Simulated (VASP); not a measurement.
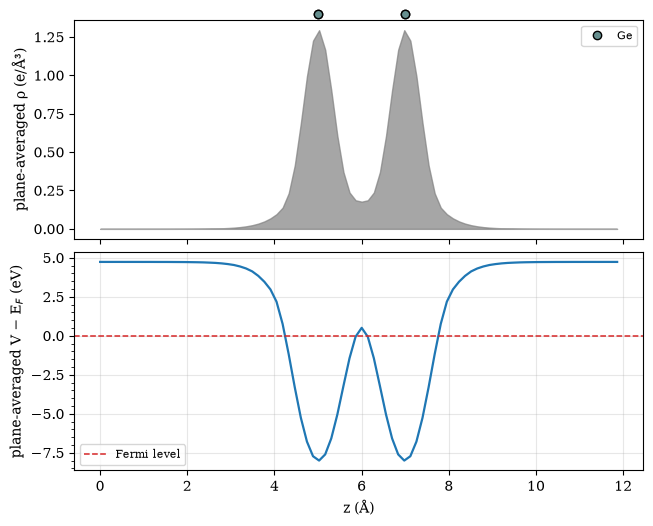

*Ge (slab). Plane average of the electrostatic potential energy of an electron and of the valence charge density (pseudo) across the slab. Circles mark the heights of the atoms.*

Not relaxed (largest force 0.4 eV/Å).

Theory: VASP 6.6.1, Kohn-Sham DFT of a periodic cell, LDA, VASP PAW LDA potentials, recommended.

The density is the valence pseudo-density of a PAW calculation; it isn't the true density close to the nuclei.

Q: How far above the Fermi level of the calculation is the vacuum level?

A: 4.7 eV. The slab has a gap, so where the Fermi level lies in it, or at its edge, is a convention, and this isn't a work function in the metallic sense.

Q: How thick is the slab, and how wide the vacuum?

A: The outermost nuclei are 2.0 Å apart, in 2 atomic planes; the rest of the cell's height, 10.0 Å, is vacuum.

Time and hardware: the VASP run behind this needed 14 s (wall time) on 2 MPI ranks of Intel Xeon 6975P-C (Granite Rapids). Command: `mpirun -np 2 vasp_std > vasp.out`. The host was shared with other jobs.
